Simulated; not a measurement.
## A point defect in InSe: an electron-density study

Supercell: a = 8.00 Å, b = 13.86 Å, c = 17.04 Å, α = 93.89°, β = 96.74°, γ = 90.00°.

Computed with DFT PBE, scalar-relativistic, plane waves, PAW.

Core electrons are frozen (PAW), so the maps are meaningful between the atoms, not at the nuclei.

## 1. The defect

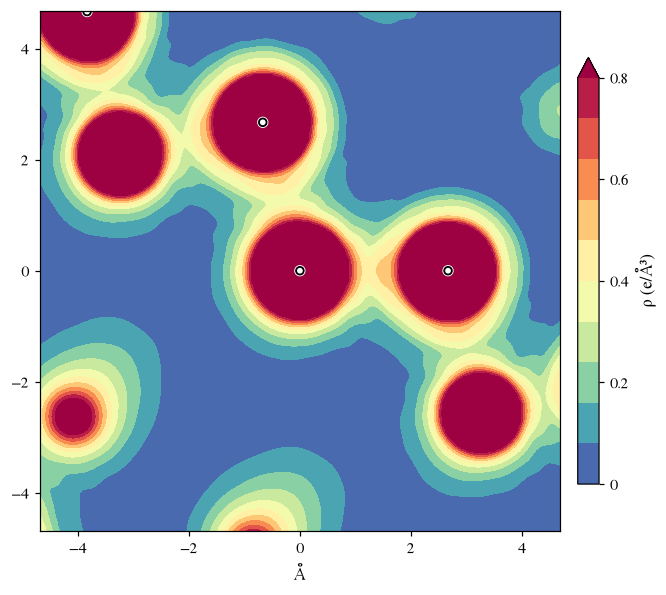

A point defect in InSe, in a 64-site supercell (relaxed): valence pseudo-density, on a plane through the defect site (centre) and two of its neighbours; periodic copies of the defect may show near the edges. Circles mark nuclei.

Host space group R3m; k mesh 2×1×1, Gaussian smearing of 0.05 eV; spin-polarised. Periodic copies of the defect are only 8.0 Å apart, so its states may overlap. The defect started at one place with small seeded moments; other sites and spin states weren't tried.

Which defect is it: Sb on an indium site, interstitial Li or a selenium vacancy?

Sb on an indium site: the site holds an atom whose density differs from that of its host twins. Counted by group (filled d shells left out), the cell holds 2 valence electrons more than the perfect one, and no moment.

## 2. States near the Fermi level

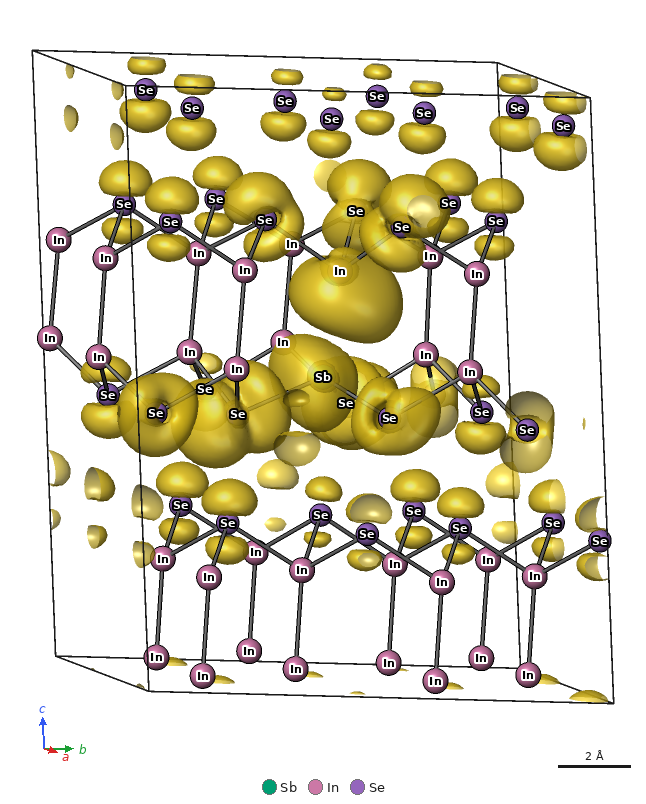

Sb on an indium site in InSe (64-site supercell, relaxed). Density of the Kohn–Sham states between −0.51 and −0.15 eV from the Fermi level (set midway between the highest filled and lowest empty level), scaled to one electron: yellow surface at 0.002 1/Å³, in the supercell (defect at the centre) seen slightly off an axis.

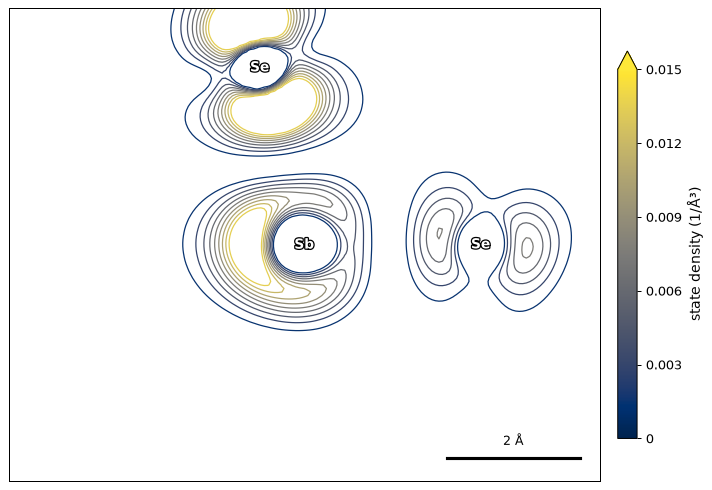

Second picture: a map on a plane through the defect site (centre) and two of its neighbours; periodic copies of the defect may show near the edges.

Describe this state.

The summed density of these states is partly localised: about 45 % of it stands above the even share that like atoms far from the site hold, and about 30 % lies on the four atoms within 2.9 Å of the site, out of 64. The largest shares are on one Se atom 2.8 Å from the site (10 %), one Se atom 2.8 Å from the site (10 %), one In atom 3.0 Å from the site (10 %) and the Sb atom at the site (under 10 %).
- Shares are sums over atomic cells sized by the Bader volumes.
- Projected on a minimal set of atomic orbitals, a measure other than the cells, its character is Se 4p (65 %) and In 5p (15 %).
- The window holds 2 spin-orbitals, filled.
- The perfect supercell's gap on this k mesh is 0.4 eV (semilocal functionals narrow gaps, and a coarse mesh can miss the band edges).

## 3. Changing the charge

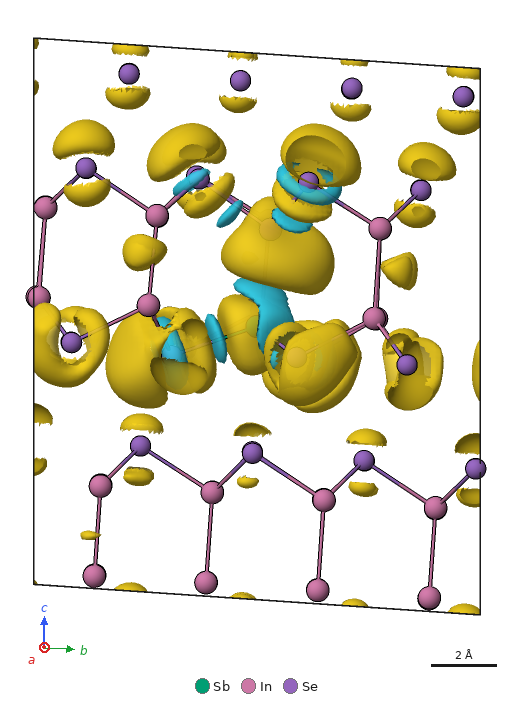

Sb on an indium site in InSe (64-site supercell, charge +1 at the neutral defect's positions). Change of density from the neutral defect, for each electron removed, positive where density is lost: yellow surfaces at +0.0015 and cyan ones at −0.0015 1/Å³, in the supercell (defect at the centre) seen along the a axis (the regions close to the nuclei are left out). Cores are masked to 0.9 Å (Sb), 0.9 Å (In) and 0.8 Å (Se).

Host space group R3m; k mesh 2×1×1, Gaussian smearing of 0.05 eV; spin-polarised; the charge is compensated by a uniform background, with no correction for the cell's size. The Sb atom has relaxed 0.5 Å away from where it was put; distances are from its end position. Periodic copies of the defect are only 8.0 Å apart, so its states may overlap. The defect started at one place with small seeded moments; other sites and spin states weren't tried.

Does the defect hold the charge?

The map is the change of the whole density, so it holds the host's screening as well as the carrier: about 15 % of it stands above the even share that like atoms far from the site hold, and about 15 % lies on the four atoms within 2.9 Å of the site, out of 64. The largest shares are on one Se atom 2.8 Å from the site (under 10 %) and one In atom 3.0 Å from the site (under 10 %).
- Shares are sums over atomic cells sized by the Bader volumes.
- The moment goes from 0.0 to 0.4 μB; a value that isn't whole means levels partly filled under the smearing.
- The charged cell has no gap at its Fermi level and the moment changes by less than the charge: the charge is exchanged largely with partly filled bands or levels, so in this small cell it isn't a clean charge state of the defect, whatever the isolated defect does.

Run times: 3.6 min (neutral defect), 31 s (perfect supercell), 6.6 min (state densities) and 4.7 min (charged defect), on 8 threads of Arm Neoverse V1, with other jobs on the host.
